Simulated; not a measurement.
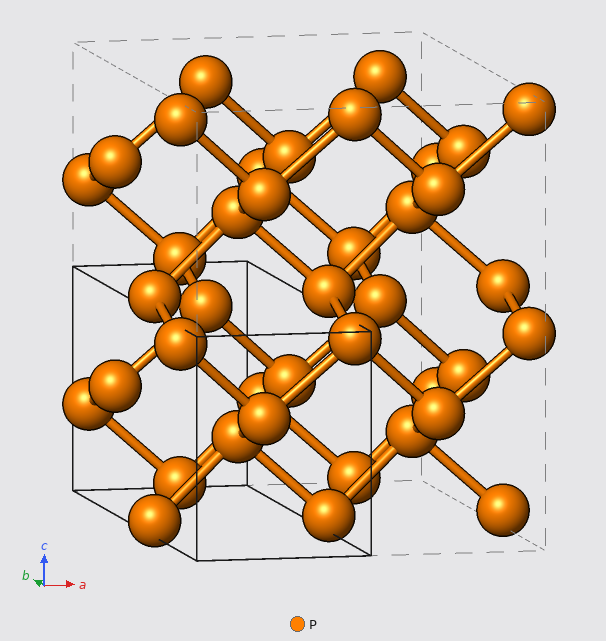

Crystal structure, ball-and-stick style, seen slightly off an axis. Shown are 2×1×2 repeats of the conventional unit cell, one of them outlined in solid lines.

- The element is phosphorus.
- The lattice is base-centred orthorhombic and the space group Cmc2_1 (No. 36).
- The cell holds eight atoms.
- P is linked to three P in a trigonal pyramidal arrangement.
- The bonds build P layers parallel to (010).

The structure comes from a structure as deposited in the Crystallography Open Database. The cell was then strained or its atoms displaced on purpose. It went into a calculation with the program.

The PBEsol single point behind this (4 atoms in its input) needed 15 s (wall time) on 2 threads of AMD EPYC 9R45 (Zen 5), with a peak memory of 0.87 GiB. The host was shared with other jobs. The program was a development build.
